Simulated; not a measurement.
**Two runs on AlN**

System: AlN (2 atoms in the cell).
Method of the first run: DFT PBE, scalar-relativistic, plane waves, PAW, no spin polarisation.

The structure derives from a Materials Project entry. Text and figures count atoms from 1; the logs count them from 0 in places.

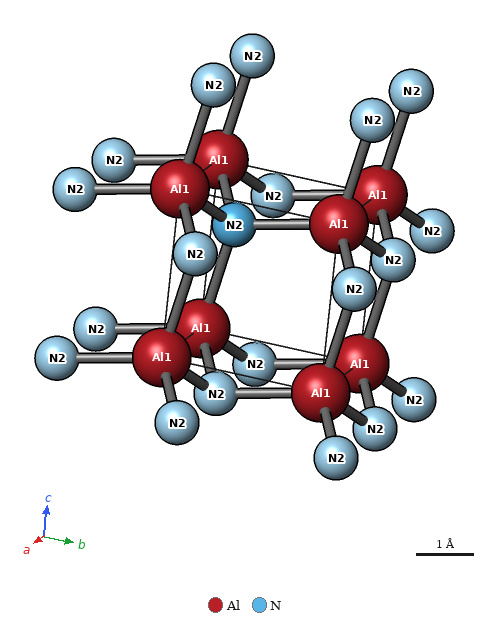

**Figure 1.** The structure (ball-and-stick view of the cell of the calculation, set on other vectors, seen slightly off an axis; neighbours outside the cell are drawn fainter; atoms are numbered from 1 in the order of the input). Near neighbours in the crystal (not all of them lie inside the picture): Al has 4 N at 1.80 to 2.04 Å; N has 4 Al at 1.80 to 2.04 Å.

**Input file, the first run**
```yaml
crystal:
  lattice:
    - [0.1079926311, 2.2420678888, 2.1840838527]
    - [2.0842989918, 0.1190569458, 2.173019538]
    - [2.2699177645, 2.4166223467, -0.0665618268]
  atoms:
    - { symbol: Al, position: [-0.0015397778, 0.0040007118, -0.001620805] }
    - { symbol: "N", position: [0.7515397778, 0.7459992882, 0.751620805] }
basis:
  ecutwfc: 420
kpoints:
  mp_grid: { grid: [8, 8, 8] }
hamiltonian:
  xc: pbe
scf:
  occupations: { method: gaussian, width: 0.05 }
output:
  forces: true
  stress: true
  eigenvalues: true
  write_density: true
  write_potential: true
  elf: true
  volumetric_format: npy
```

Launched with:
```bash
dft run input.yaml --threads 1 --pin off --max-ram 2560MiB --backend cpu --events-out ev --progress --plain --runs-dir out
```

Hardware: 1 thread of Intel Xeon (Sapphire Rapids), 64 GiB of memory available, shared host.

**Output, shortened to warnings, some set-up lines, iterations and results (the first run)**
```
Basis set: ecut = 420 eV, 421 PW (Γ), exchange–correlation on 48×48×48 points (8 copies of the dense FFT grid, shifted against one another)
Symmetry: 1 space group operations
k-points: 260 of 512 (time reversal used)
Initial density: superposition of atomic densities (neutral atoms: chi_scale 0, normalization atom), corrected by the library's trained network
[...]
SCF iter   1: F=—  HF=-923.895361 eV  |F-HF|=—  |Δ(HF+E_count)|=         —  Δρ=1.49e-3  dr2=3.20e-4  ethr=1.77e-3  ⟨swp⟩=4.7  Hψ=15150  notcnv=0
SCF iter   2: F=—  HF=-923.895424 eV  |F-HF|=—  |Δ(HF+E_count)|=   6.34e-5  Δρ=6.55e-4  dr2=5.86e-5  ethr=4.00e-6  ⟨swp⟩=2.2  Hψ=4785  notcnv=0
SCF iter   3: F=—  HF=-923.895495 eV  |F-HF|=—  |Δ(HF+E_count)|=   7.07e-5  Δρ=3.70e-4  dr2=2.47e-5  ethr=7.32e-7  ⟨swp⟩=2.1  Hψ=3075  notcnv=0
SCF iter   4: F=—  HF=-923.895489 eV  |F-HF|=—  |Δ(HF+E_count)|=   5.19e-6  Δρ=5.08e-5  dr2=2.04e-7  ethr=3.09e-7  ⟨swp⟩=2.4  Hψ=2946  notcnv=0
SCF iter   5: F=-923.895490 eV  HF=-923.895490 eV  |F-HF|=2.00e-8  |Δ(HF+E_count)|=   4.42e-7  Δρ=1.05e-5  dr2=1.02e-8  ethr=2.54e-9  ⟨swp⟩=2.7  Hψ=3247  notcnv=0
SCF iter   6: F=-923.895490 eV  HF=-923.895490 eV  |F-HF|=1.92e-10  |Δ(HF+E_count)|=   2.25e-8  Δρ=2.72e-6  dr2=7.62e-10  ethr=1.28e-10  ⟨swp⟩=4.2  Hψ=9444  notcnv=0
SCF 1 converged in 6 iterations: F = -923.895490 eV  dr2 = 7.62e-10
SCF converged after 6 iterations
Free energy (F): -923.895490 eV
Harris-Foulkes:  -923.895490 eV  (|F-HF|=1.92e-10)
Internal energy: -923.895490 eV  (E = F + TS)
E sigma→0 (E₀):  -923.895490 eV
Fermi energy:    8.512157 eV
--- Per-component energies (eV) ---
  E_band       = 14.310100
  E_kinetic    = 159.155495
  E_local      = -226.741719  (includes V_loc(G=0)·N_el)
  E_nonlocal   = 55.638865
  E_hartree    = 78.650848
  E_xc         = -101.694396
  E_vxc        = -107.763674  (∫ρ·V_xc dr)
  E_paw        = -595.182308  (= ΣΔE_a)
  E_vpaw       = -23.280820  (= ΣTr[D̂ρ^β])
  E_aug_tail   = 0.000096  (compensation charges beyond the density's cutoff)
  E_ewald      = -293.722372
  E_smearing   = -0.000000  (= −TS)
  E_closure    = 0.000000  (closes the sum)
  Σ components = -923.895490   (vs F -923.895490, Δ=0.00e0)
--- Forces (eV/Å), atoms counted from 1 ---
  atom   1  Al    -0.27045704     0.38755626    -1.26511756
  atom   2  N      0.27045902    -0.38755084     1.26510016
  max |Σ_I F_I| component: 1.74e-5 eV/Å
--- Stress (GPa, compression-positive) ---
        9.536927     -29.578764       8.463869
      -29.578776       2.609054       2.200878
        8.463979       2.200880       4.033764
  P = ⅓ Tr σ = 5.3932 GPa (53.932 kbar)
```

For the second run the input was changed thus:
```diff
+  dispersion: d4
+  convergence: { dr2_threshold: 0.0001 }
-  write_density: true
-  write_potential: true
-  elf: true
-  volumetric_format: npy
```

Predict how the results change.

The total energies belong to different models, so their difference says nothing on which is more stable or more accurate. The pressure goes from 5.39 to 0.87 GPa. The dispersion correction adds attraction between all atoms, which pulls the cell inwards and lowers the pressure. The number of SCF iterations is the same.

**Output, shortened to warnings, some set-up lines, iterations and results (the second run)**
```
Warning: scf.convergence.dr2_threshold = 1e-4 eV is looser than this run's default, which is 1e-7 eV or tighter. The error in the forces grows as the threshold's square root, so leave the key out unless less accurate forces are enough
Warning: output.stress: scf.convergence.dr2_threshold = 1e-4 eV is looser than the 2e-10 eV advised for a printed stress (1e-10 eV for each atom of the cell: 2). What an SCF threshold leaves in a stress goes as its square root, and in the free energy as the threshold itself, and one threshold admits the most on a small cell: of the crystals measured, under no hybrid functional and no lock of the …
Basis set: ecut = 420 eV, 421 PW (Γ), exchange–correlation on 48×48×48 points (8 copies of the dense FFT grid, shifted against one another)
Symmetry: 1 space group operations
k-points: 260 of 512 (time reversal used)
Initial density: superposition of atomic densities (neutral atoms: chi_scale 0, normalization atom), corrected by the library's trained network
[...]
SCF iter   1: F=—  HF=-924.500093 eV  |F-HF|=—  |Δ(HF+E_count)|=         —  Δρ=1.49e-3  dr2=3.20e-4  ethr=1.77e-3  ⟨swp⟩=4.7  Hψ=15150  notcnv=0
SCF iter   2: F=—  HF=-924.500189 eV  |F-HF|=—  |Δ(HF+E_count)|=   9.67e-5  Δρ=6.55e-4  dr2=5.87e-5  ethr=4.00e-6  ⟨swp⟩=2.2  Hψ=4788  notcnv=0
SCF iter   3: F=-924.500209 eV  HF=-924.500227 eV  |F-HF|=1.77e-5  |Δ(HF+E_count)|=   3.74e-5  Δρ=3.71e-4  dr2=2.48e-5  ethr=7.33e-7  ⟨swp⟩=2.1  Hψ=3075  notcnv=0
SCF iter   4: F=-924.500222 eV  HF=-924.500221 eV  |F-HF|=4.33e-7  |Δ(HF+E_count)|=   5.21e-6  Δρ=5.09e-5  dr2=2.06e-7  ethr=3.09e-7  ⟨swp⟩=2.5  Hψ=2950  notcnv=0
SCF iter   5: F=-924.500222 eV  HF=-924.500222 eV  |F-HF|=2.17e-8  |Δ(HF+E_count)|=   4.39e-7  Δρ=1.07e-5  dr2=1.03e-8  ethr=2.58e-9  ⟨swp⟩=2.7  Hψ=3267  notcnv=0
SCF iter   6: F=-924.500222 eV  HF=-924.500222 eV  |F-HF|=1.83e-10  |Δ(HF+E_count)|=   2.42e-8  Δρ=2.70e-6  dr2=7.54e-10  ethr=1.28e-10  ⟨swp⟩=1.0  Hψ=6248  notcnv=0
SCF 1 converged in 6 iterations: F = -924.500222 eV  dr2 = 7.54e-10
SCF converged after 6 iterations
Free energy (F): -924.500222 eV
Harris-Foulkes:  -924.500222 eV  (|F-HF|=1.83e-10)
Internal energy: -924.500222 eV  (E = F + TS)
E sigma→0 (E₀):  -924.500222 eV
Fermi energy:    8.512157 eV
--- Per-component energies (eV) ---
  E_band       = 14.310097
  E_kinetic    = 159.155498
  E_local      = -226.741726  (includes V_loc(G=0)·N_el)
  E_nonlocal   = 55.638866
  E_hartree    = 78.650853
  E_xc         = -101.694397
  E_vxc        = -107.763674  (∫ρ·V_xc dr)
  E_paw        = -595.182309  (= ΣΔE_a)
  E_vpaw       = -23.280820  (= ΣTr[D̂ρ^β])
  E_aug_tail   = 0.000096  (compensation charges beyond the density's cutoff)
  E_ewald      = -293.722372
  E_disp       = -0.604732  (pairwise vdW)
  E_smearing   = -0.000000  (= −TS)
  E_closure    = 0.000000  (closes the sum)
  Σ components = -924.500222   (vs F -924.500222, Δ=0.00e0)
--- Forces (eV/Å), atoms counted from 1 ---
  atom   1  Al    -0.27288206     0.38368369    -1.25244686
  atom   2  N      0.27288470    -0.38367779     1.25242871
  max |Σ_I F_I| component: 1.82e-5 eV/Å
--- Stress (GPa, compression-positive) ---
        5.059980     -29.583339       8.462777
      -29.583351      -1.945690       2.211791
        8.462887       2.211793      -0.499665
  P = ⅓ Tr σ = 0.8715 GPa (8.715 kbar)
```

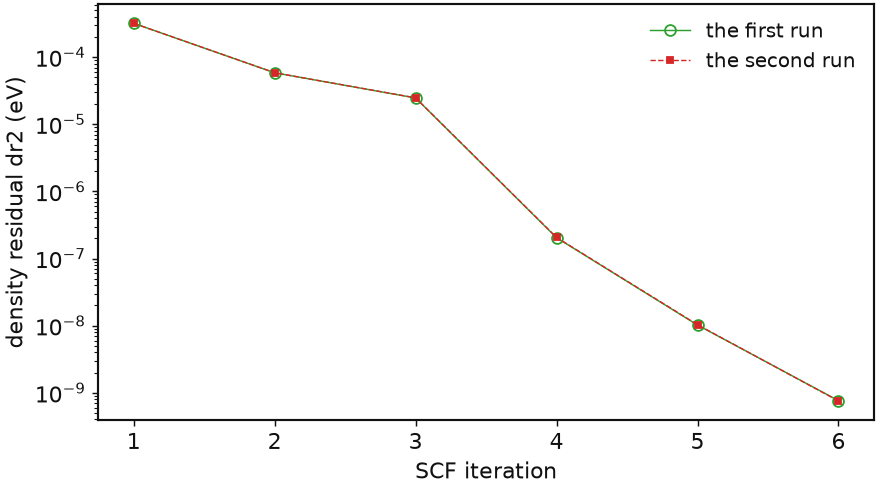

**Figure 2.** Convergence of the two runs: density residual dr2 against the SCF iteration. The first run takes 6 iterations in all, and the second run takes 6.

**The two runs side by side**

| quantity | the first run | the second run |
| --- | --- | --- |
| outcome | converged | converged |
| free energy per atom (eV) | −461.9477 | −462.2501 |
| gap on the mesh (eV) | 2.63 | 2.63 |
| pressure (GPa) | 5.39 | 0.87 |
| largest force (eV/Å) | 1.351 | 1.338 |
| SCF iterations | 6 | 6 |
| irreducible k-points | 260 | 260 |
| plane waves at Γ | 421 | 421 |
| wall time (shared host) | 4.3 s | 3.3 s |

For the second run: These settings are looser than, or depart from, a standard set-up, so the numbers are not reference values for this system. Warnings: the SCF threshold is loose for the printed forces; the SCF threshold is looser than advised for the printed stress.
